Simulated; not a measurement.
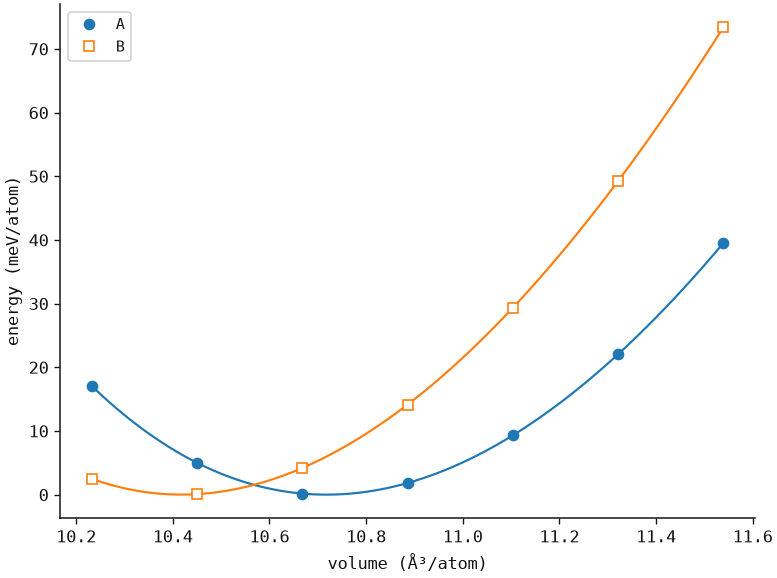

The figure compares two calculations of the energy against volume, each curve from its own zero. The first is for Co, space group P-3m1 (No. 164).

The cell holds 2 atoms.

Method: plane-wave DFT, collinear spins; energies at scaled volumes of the given cell, shape and fractions fixed, counted from the fit's minimum, third-order Birch-Murnaghan fit. Level: PBEsol, collinear spin.

k mesh 12×12×7; occupations Fermi–Dirac; smearing width 0.05 eV; potentials built-in PAW; wave cutoff 420 eV; density cutoff 1680 eV.

In the second, the level changes from PBEsol to r2SCAN. The second calculation uses wave cutoff 500.0 eV.

Which of A and B is the second calculation, and what did the change do?

Answer. A. The equilibrium volume rises from 10.42 to 10.72 Å³/atom (+2.9 %) and the bulk modulus hardly changes (233 and 229 GPa).

For PBEsol, limits of the calculation: the atomic fractions, and in a volume scan the shape, are frozen while scaling, which makes layered, chain and framework solids too stiff.

For r2SCAN, limits of the calculation: state may lie high; the atomic fractions, and in a volume scan the shape, are frozen while scaling, which makes layered, chain and framework solids too stiff.

V0 and the bulk modulus come from third-order Birch–Murnaghan fits.

Wall times with 2 atoms in the input: PBEsol single point (7 runs), 13 to 20 s each; r2SCAN single point (7 runs), 41 to 57 s each; PBEsol equation of state, 1.9 min; r2SCAN equation of state, 5.7 min. They ran on 2 threads of Intel Xeon at 2.5 GHz (Skylake/Cascade Lake). Each time covers all that its run computed. The hosts were shared with other jobs. The program was a development build.
